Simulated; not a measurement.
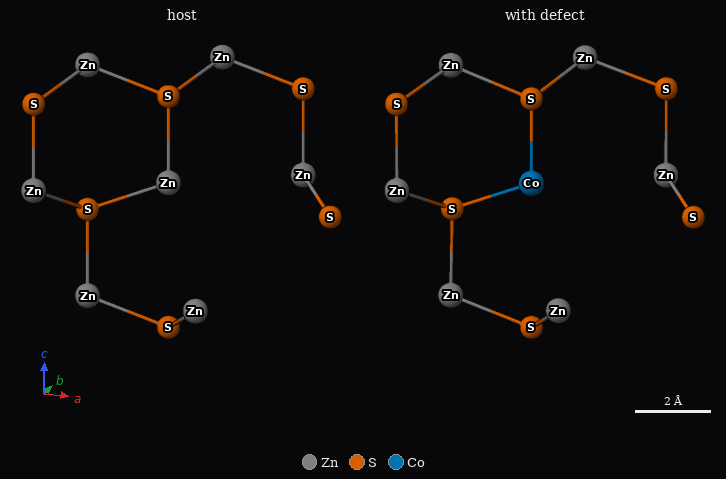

Left: perfect ZnS. Right: the same region with one point defect, after relaxing the atoms in a supercell of 36 sites. The picture is a ball-and-stick view of the atoms within 5.4 Å of one point, in a slice 3.4 Å thick across the line of sight, seen slightly off an axis.

Method: DFT PBE, scalar-relativistic, plane waves, PAW. Set-up: plane-wave cutoff 420 eV; k-point mesh 2 × 2 × 2; occupations gaussian; smearing width 0.01 eV; mesh shifted by (0.5, 0.5, 0.5); collinear spin. The cell is small and the k-mesh coarse, so the numbers are rough. The axes drawn are those of the host's conventional cell.

Q: What kind of defect was made?

A: A zinc atom is replaced by cobalt.

The charge state of the cell is 0.

Q: How does the lattice respond?

A: In the host the Zn atom has 4 S at 2.36 Å; the Co atom ends with 4 S at 2.30 to 2.31 Å. Of the host's atoms, a sulfur atom moves furthest from its site, by 0.06 Å. The cell's net moment is 3.00 μB.

Time and hardware: of two of the runs behind this (inputs of 36 atoms), the shorter needed 5.3 s of wall time and the longer 82 s, on 4 threads of AMD EPYC 9R45 (Zen 5) or Intel Xeon Platinum 8488C (Sapphire Rapids). The machines were shared, so the times are rough. The program was a development build.
